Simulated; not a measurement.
Input file:

```
crystal:
  lattice:
    - [3.3077869865, 0.0, 0.0]
    - [-1.6538934933, 2.8646275606, 0.0]
    - [0.0, 0.0, 4.98288167]
  atoms:
    - { symbol: Mg, position: [0.33333333, 0.66666667, 0.00215974] }
    - { symbol: Mg, position: [0.66666667, 0.33333333, 0.50215974] }
    - { symbol: O, position: [0.33333333, 0.66666667, 0.40244026] }
    - { symbol: O, position: [0.66666667, 0.33333333, 0.90244026] }
basis:
  ecutwfc: 420
kpoints:
  mp_grid: { grid: [12, 12, 6] }
hamiltonian:
  xc: pbe
scf:
  occupations: { method: gaussian, width: 0.02 }
output:
  forces: true
  stress: true
  eigenvalues: true
  write_density: true
  write_potential: true
  elf: true
  volumetric_format: npy
relax:
  adjacent_minimum: "off"
  f_tol: 0.005
  max_steps: 80
  cell: { stress_tol: 0.05 }
```

Command:

```sh
dft run input.yaml --threads 2 --pin off --max-ram 5120MiB --backend cpu --events-out ev --progress --plain --runs-dir out
```

Below, planes, directions and counts refer to the conventional cell (a = 3.32 Å, b = 3.32 Å, c = 5.12 Å, α = 90.00°, β = 90.00°, γ = 120.00°).

The fields are those of the run's last geometry, not of the input's.

Space group P6₃mc; a cell that goes back to a database of computed crystals (as listed there, or changed since), not necessarily the ambient phase.

These are results of DFT PBE, scalar-relativistic, plane waves, PAW, not measurements.

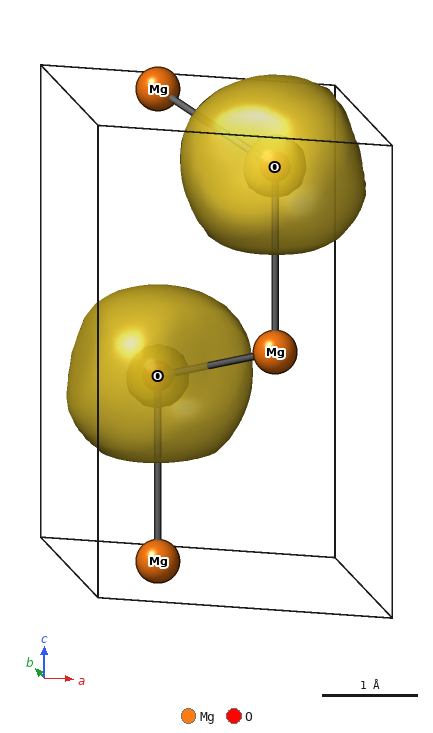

MgO. Isosurface of the ELF at 0.65 (yellow), seen slightly off an axis. Core shells and regions of very low density are left out. Sticks mark near contacts.

In a PAW calculation such maps are meaningful between the atoms, not at the nuclei.

Question: Identify the bonds, lone pairs and shells in this picture.

Answer: At this value the surface marks out two regions wrapped around O (the valence shell of each), counted in one cell of 4 atoms. Regions shared between cells count once. Profiles from the grid: Mg–O (1.99 Å): the ELF peaks at about 0.85 in the valence shell of O, 0.7 Å from its nucleus, and is about 0.35 at the midpoint; a largely ionic contact.
